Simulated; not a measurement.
System: Cu, space group P6_3/mmc (No. 194).

The given structure:
```yaml
crystal:
  lattice:
    - [2.53410, 0.00000, 0.00000]
    - [-1.26705, 2.19459, 0.00000]
    - [0.00000, 0.00000, 4.11257]
  atoms:
    - { symbol: Cu, position: [0.33333, 0.66667, 0.25000] }
    - { symbol: Cu, position: [0.66667, 0.33333, 0.75000] }
```

Computed with an electronic-structure code: one atom of a crystal moved over a plane, all else fixed, by plane-wave density functional theory with PAW datasets, free energies less that of the undisturbed cell. Level: PBEsol, no spin polarisation.

```
       setting                              value
   wave cutoff                             350 eV
        k mesh                           24×24×12
   occupations                           Gaussian
smearing width                            0.15 eV
       k shift             (0, 0, 0) (mesh steps)
         start                           as given
    moved atom                                  1
   direction 1  (0, 1, 0) (Cartesian unit vector)
   direction 2  (0, 0, 1) (Cartesian unit vector)
```

Predict the map of the energy change over displacement d2 and displacement d1. The grid: displacement d2 −0.3, −0.15, 0, 0.15, 0.3 Å; displacement d1 −0.3, −0.15, 0, 0.15, 0.3 Å.

At the origin the energy is lower than all eight neighbouring grid points, so a minimum lies at or close to the given structure. The energy change is least, 0.0000 eV/cell, at displacement d2 of 0 Å and displacement d1 of 0 Å, and largest, 0.5442 eV/cell, at displacement d2 of −0.3 Å and displacement d1 of 0.3 Å (and at equivalent points). Near the origin the softest direction lies along displacement d1; the curvature across the valley is 5.4 times that along it.

Energy change (eV/cell); rows displacement d1 (Å), columns displacement d2 (Å):
```
         -0.3   -0.15       0    0.15     0.3
 -0.3  0.4736  0.1489  0.0484  0.1489  0.4736
-0.15  0.4127  0.1090  0.0147  0.1090  0.4127
    0  0.3860  0.0917  0.0000  0.0917  0.3860
 0.15  0.4216  0.1144  0.0191  0.1144  0.4216
  0.3  0.5442  0.1930  0.0852  0.1930  0.5442
```

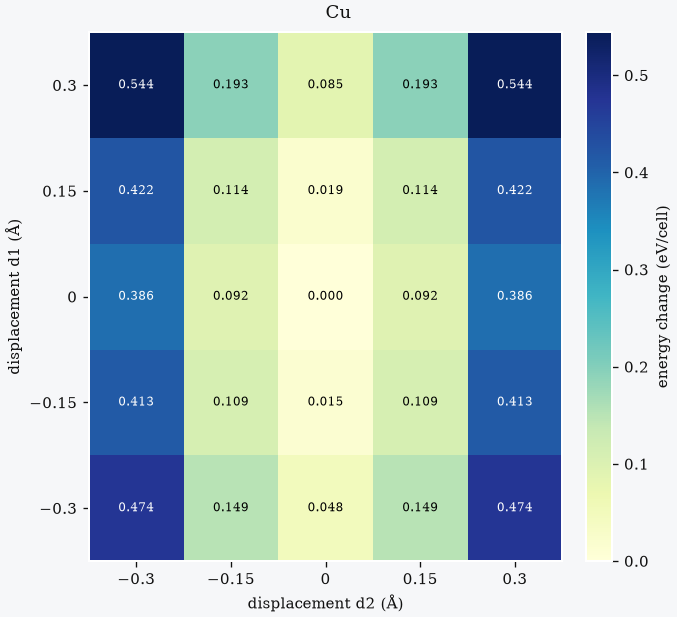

Note: cutoff under the advised one; reference crystal is not relaxed.

Cost: 15 of the runs behind this (PBEsol single point; inputs of 2 atoms) took 6.5 to 31 s of wall time each (median 28 s), on one thread of Intel Xeon Platinum 8375C (Ice Lake). Launch command: `dft run input.yaml --threads 1 --pin off --max-ram 2560MiB --backend cpu --events-out ev --progress --plain --runs-dir out`. The hosts were shared, and the program was a development build.
